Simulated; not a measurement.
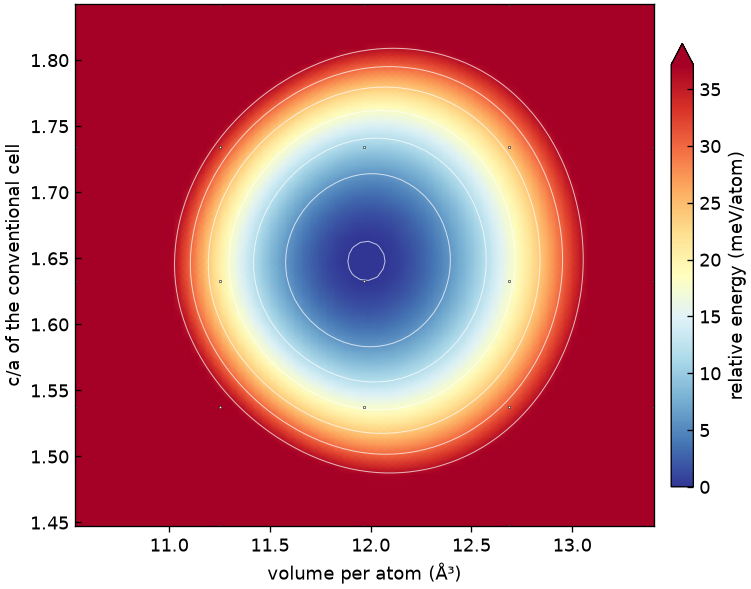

Cu (P6_3/mmc, No. 194; 2 atoms in the cell). The energy is mapped over volume and the cell's shape. The first coordinate is: volume per atom; the second: c/a of the conventional cell. Nothing is relaxed (symmetry fixes all fractional coordinates). The grid has 5 × 5 points. Points are written as (first, second). Energies: meV/atom, counted from the lowest grid point. These are results of DFT PBE, scalar-relativistic, plane waves, PAW, not measurements. Settings: cutoff 520 eV, k-mesh 21×21×12 in the order of the run's cell vectors, gaussian smearing 0.15 eV, no spin polarisation.

The picture shows a smooth colour map with a few white contour lines, dots at the grid points, one colour for all values above the top of the scale. Between grid points the surface is interpolated.

Question: Where is the minimum, and how stiff is the well along each coordinate?

Answer: The interpolated minimum is at volume per atom ≈ 11.97 Å³, c/a of the conventional cell ≈ 1.648. The curvatures there are about 0.14 eV/(Å³)² and 5.9 eV, with a cross term of about 0 eV/Å³ (per cell of 2 atoms). Round the minimum the two coordinates are nearly uncoupled.

The run behind this (2 atoms in its input) needed 4.3 min of wall time on one thread of Arm Neoverse V2. Launch command: `dft run input.yaml --threads 1 --pin off --max-ram 2048MiB --backend cpu --events-out ev --progress --plain --runs-dir out`. The host was shared, and the program was a development build.
